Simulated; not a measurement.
Run report: GaN, single-point calculation (part 2 of 2)

GaN (slab, 8 atoms in the cell); DFT PBEsol, scalar-relativistic, plane waves, PAW, no spin polarisation; cutoff 420 eV, 9×9×1 k-mesh, Gaussian smearing of 0.05 eV. The structure derives from an entry of the Crystallography Open Database. It belongs to a series of runs on one base structure; here: the substrate alone at its places in the stack.

Geometry of the input (Å; fractional positions):
```
3.1826  0.0000  0.0000
-1.5913  2.7562  0.0000
0.0000  0.0000  34.2495
N  0.6667  0.3333  0.2255
Ga 0.3333  0.6667  0.2356
N  0.3333  0.6667  0.2959
Ga 0.6667  0.3333  0.3118
N  0.6667  0.3333  0.3703
Ga 0.3333  0.6667  0.3875
N  0.3333  0.6667  0.4456
Ga 0.6667  0.3333  0.4636
```

```
WARN: The output density's exchange-correlation potential varies sharply where the density is thin. Do not read a vacuum level from v_tot or v_xc, or from such a field of the output density. On a cell that repeats whose density bears no net charge and no dipole along the vacuum's axis use v_es (v_loc + v_h of the components); under efield.dipole_correction with no amplitude use v_es + v_field, which holds any external_charges[].barrier, or the levels of the report's work_function block, which leave it out; under a non-zero efield.amplitude the vacuum is tilted and has no level; on a cell that repeats and bears such a dipole with no correction it is tilted too, and efield.dipole_correction with no amplitude gives each side of its ramp a level where efield: is served; in a cell that repeats whose density bears a net charge (total_charge, or a fill off its count) it is curved and has none; of a slab under crystal.periodic whose density bears no net charge use v_es, which has a level on each side, short of where the two are joined; of another it falls or rises all the way out and has none; of a slab beside external_charges read slab_vacuum_level instead, which it has where they leave it neutral. The grid or the basis barely resolves most such structure, and the values can differ between equally converged runs; as a rule a tighter scf.convergence.dr2_threshold does not remove it. Where the density itself ripples (under the LDA too) a higher basis.ecutwfc lessens it. The files hold the spikes' plane waves up to the density's cutoff. Files: v_tot_of_output_density and the like, and their columns of v_z.tsv (output.write_potential); v_xc_of_output_density and the like, and their columns of v_comp_z.tsv (output.write_potential_components). Measured: with its Gaussian average of σ = 0.25 Å subtracted twice, the exchange-correlation potential is over 0.1 eV at 78 of the grid points where the equally averaged density (valence and model cores) is under 1e-3 e/Å³, and 0.267 eV at the most among them, at an averaged density of 1.6e-8 e/Å³. The input density's (outcome.potential() and, of a run that writes arrays, v_tot and v_xc) is over 0.1 eV, so measured, at 392 points of its own thin density, 0.315 eV at the most. See output.write_potential in the manual, Limitations
SCF converged after 17 iterations
Free energy (F): -16488.113639 eV
Harris-Foulkes:  -16488.113639 eV  (|F-HF|=1.31e-7)
Internal energy: -16488.098883 eV  (E = F + TS)
E sigma→0 (E₀):  -16488.106261 eV
Entropy (-TS):   -0.014756 eV (-1.845 meV/atom)
Fermi energy:    -0.486745 eV
Dipole field:    D = 0.074009 V/Å  (p = 0.122875 e·Å, saw-weighted, corrected)
Work function:   Φ+ = 3.9838 eV   Φ− = 6.5186 eV
Levels:          The Fermi level and band energies are counted from a zero that moves with the ramp; work functions are not
--- Per-component energies (eV) ---
  E_band       = -809.272377
  E_kinetic    = 984.333432
  E_local      = -159669.527895  (includes V_loc(G=0)·N_el)
  E_nonlocal   = 1901.199778
  E_hartree    = 79125.876840
  E_xc         = -509.094465
  E_vxc        = -533.009722  (∫ρ·V_xc dr)
  E_paw        = -8301.134862  (= ΣΔE_a)
  E_vpaw       = -1743.863060  (= ΣTr[D̂ρ^β])
  E_aug_tail   = 0.000057  (compensation charges beyond the density's cutoff)
  E_efield     = 0.004547  (sawtooth field / dipole correction)
  E_vefield    = -0.145289  (∫n·V_field dr)
  E_ewald      = 69976.679380
  E_core_change = 3.564307  (= ΣΔE_core)
  E_smearing   = -0.014756  (= −TS)
  E_closure    = -0.000000  (closes the sum)
  Σ components = -16488.113639   (vs F -16488.113639, Δ=0.00e0)
--- Forces (eV/Å), atoms counted from 1 ---
  atom   1  N      0.00000000     0.00000000     0.04623614
  atom   2  Ga    -0.00000000    -0.00000000    -0.18969767
  atom   3  N      0.00000000    -0.00000000     0.41450558
  atom   4  Ga     0.00000000     0.00000000    -0.48160914
  atom   5  N      0.00000000     0.00000000     0.59302877
  atom   6  Ga    -0.00000000    -0.00000000    -0.81915847
  atom   7  N     -0.00000000    -0.00000000     0.75003507
  atom   8  Ga     0.00000000     0.00000000    -0.31334560
  max |Σ_I F_I| component: 5.33e-6 eV/Å
--- Stress (GPa, compression-positive) ---
        0.879682       0.000000      -0.000000
        0.000000       0.879682       0.000000
       -0.000000       0.000000       0.535670
  P = ⅓ Tr σ = 0.7650 GPa (7.650 kbar)
--- Band table (eV; the first three rows and the last of 12) ---
  k-point 0: bands = ["-18.0800", "-17.1385", "-16.2651", "-16.2219", "-16.2219", "-16.0208", "-16.0208", "-15.9751", "-15.4339", "-15.2322", "-15.2322", "-14.9830", "-14.9830", "-14.7303", "-14.2582", "-14.2582", "-13.9800", "-13.9800", "-13.6815", "-13.5548", "-13.5548", "-13.2074", "-13.2074", "-12.3807", "-8.1446", "-5.8789", "-3.7320", "-3.1965", "-3.1965", "-2.1744", "-2.1744", "-1.6522", "-1.2809", "-1.2809", "-0.5953", "-0.4104", "-0.4104", "1.6827", "2.1776", "3.1120", "3.4097", "4.0176", "4.0594", "4.9927"]
  k-point 1: bands = ["-17.9954", "-17.0576", "-16.2252", "-16.2046", "-16.1774", "-16.0380", "-16.0163", "-15.9025", "-15.3568", "-15.2150", "-15.2099", "-15.0069", "-14.9824", "-14.6604", "-14.2377", "-14.2338", "-14.0041", "-13.9799", "-13.6330", "-13.5236", "-13.5186", "-13.2223", "-13.2086", "-12.3129", "-7.9919", "-5.8328", "-4.2223", "-3.5752", "-3.4067", "-2.8969", "-2.3764", "-2.2870", "-1.4922", "-1.3252", "-1.0591", "-0.6137", "-0.4634", "2.1804", "2.8032", "3.6136", "3.7955", "4.2597", "4.5989", "5.2003"]
  k-point 2: bands = ["-17.8075", "-16.8698", "-16.2086", "-16.1694", "-16.0595", "-15.9951", "-15.9743", "-15.7162", "-15.1752", "-15.1585", "-15.1379", "-15.0287", "-14.9746", "-14.4947", "-14.1757", "-14.1424", "-14.0298", "-13.9749", "-13.5607", "-13.4450", "-13.3537", "-13.2274", "-13.2091", "-12.1062", "-7.6348", "-6.2687", "-5.2498", "-4.6920", "-3.8952", "-3.8571", "-3.3629", "-2.8505", "-2.3514", "-1.9855", "-1.0931", "-0.6935", "-0.5224", "2.8794", "3.6017", "4.2779", "4.5867", "4.8571", "5.3194", "5.5716"]
  k-point 11: bands = ["-17.5367", "-16.5696", "-16.1833", "-16.1019", "-16.0625", "-15.9678", "-15.6373", "-15.2699", "-15.1419", "-15.0618", "-14.9752", "-14.8411", "-14.2458", "-14.1382", "-14.0686", "-13.9829", "-13.9144", "-13.4410", "-13.3382", "-13.3169", "-13.2226", "-12.9711", "-12.0807", "-11.1962", "-8.3388", "-7.6708", "-7.1460", "-6.6980", "-6.0241", "-5.9952", "-5.0839", "-4.5780", "-3.9583", "-3.5659", "-2.2231", "-0.4965", "0.4897", "3.3229", "4.7266", "5.0726", "5.7339", "6.4653", "6.8116", "6.9417"]
```

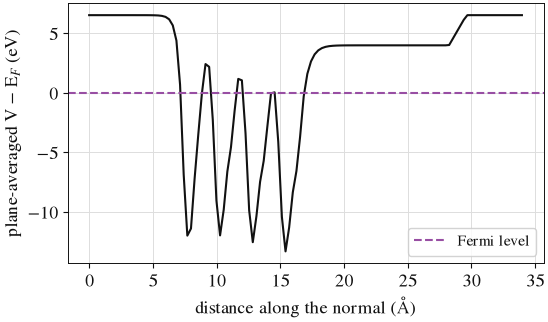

Plane average of the electrostatic potential energy of an electron across the cell, from the Fermi level. The vacuum level lies 3.98 eV above the Fermi level on the upper side and 6.52 eV on the lower.

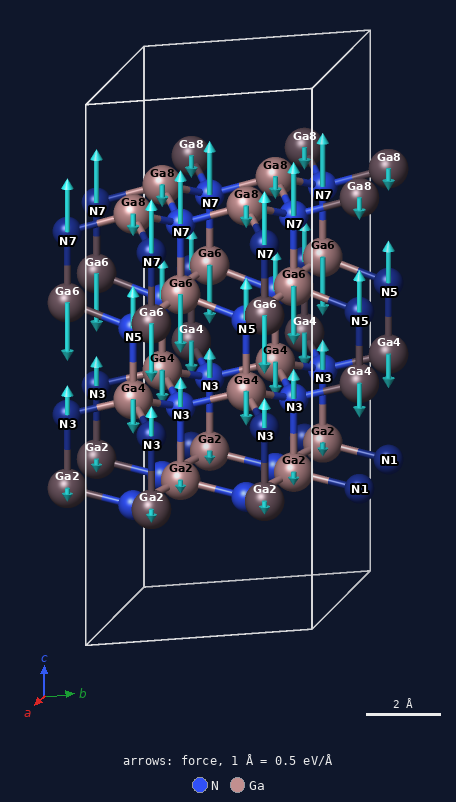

Forces on the atoms as teal arrows (ball-and-stick view of the 2 × 2 repeat of the cell, with the vacuum cut short, seen slightly off an axis; neighbours outside the cell are drawn fainter; atoms are numbered from 1 in the order of the input); the smallest are left out. The largest act on Ga6 (0.82 eV/Å); N7 (0.75 eV/Å); N5 (0.59 eV/Å); Ga4 (0.48 eV/Å), among others. The geometry is not a stationary point of this energy.

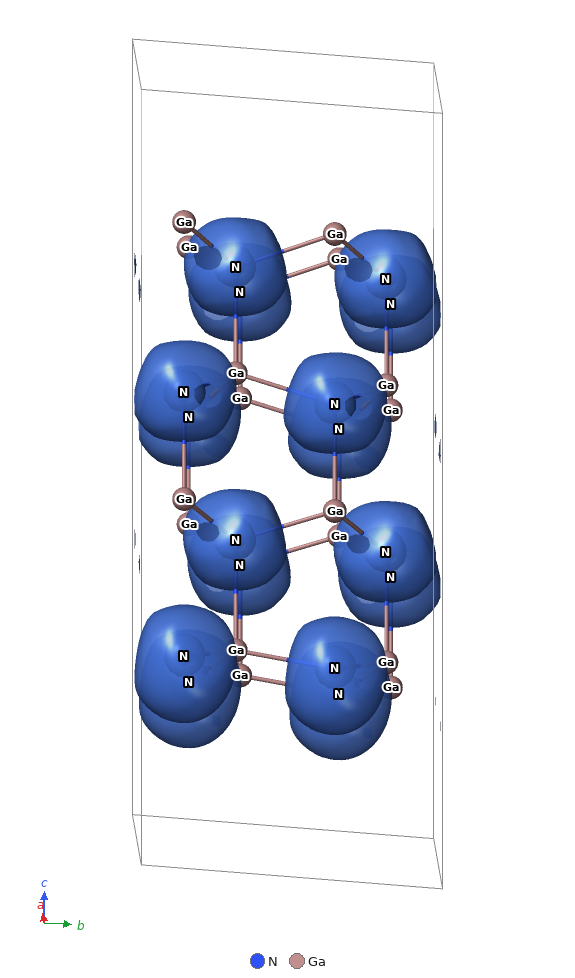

Isosurface of the electron localisation function at 0.6 (blue), seen at an oblique angle. Core shells and regions of very low density are left out. Sticks mark near contacts. Along the contacts the grid gives the following. Ga–N (1.87 Å): the ELF is about 0.50 at the midpoint. Ga–N (1.92 Å): the ELF is about 0.50 at the midpoint. In a PAW calculation such maps are meaningful between the atoms, not at the nuclei.

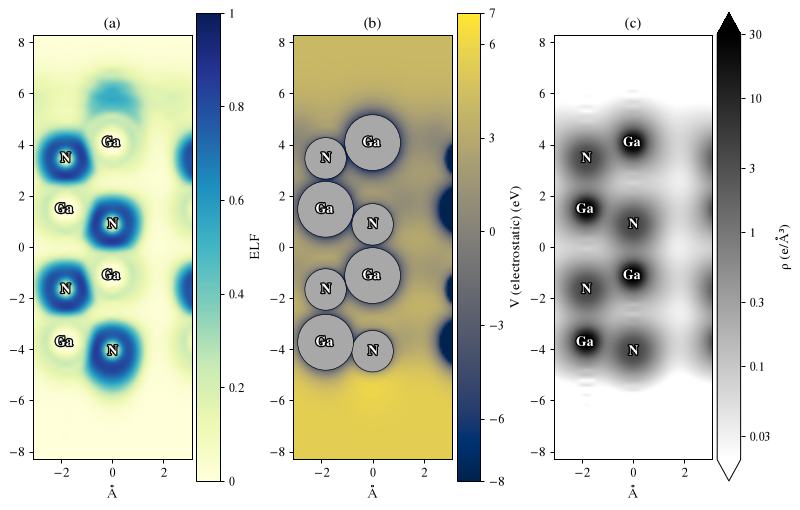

(a) electron localisation function; (b) electrostatic potential energy of an electron; (c) valence charge density (pseudo) on the (110) plane of the calculation cell, a cut from vacuum to vacuum. Grey discs, where drawn, cover atomic cores. Ga–N (1.87 Å): ρ is about 0.86 e/Å³ halfway; the ELF is about 0.50 at the midpoint. Ga–N (1.92 Å): the density is about 0.79 e/Å³ at the midpoint; the ELF is about 0.50 at the midpoint. Ga–N (1.99 Å): ρ is about 0.65 e/Å³ halfway; the ELF is about 0.45 at the midpoint. Ga–N (2.07 Å): ρ is about 0.55 e/Å³ halfway; the ELF is about 0.40 at the midpoint; a polar contact without a shared pair, in a metal. The density dies away to nearly zero in the vacuum.

Cost: the PBEsol single point behind this (8 atoms in its input) took 11 s of wall time on 4 threads of Intel Xeon Platinum 8259CL (Skylake/Cascade Lake), with a peak memory of 0.74 GiB. The command was `dft run input.yaml --threads 4 --pin off --max-ram 10240MiB --backend cpu --events-out ev --progress --plain --runs-dir out`. The host was shared, and the program was a development build.
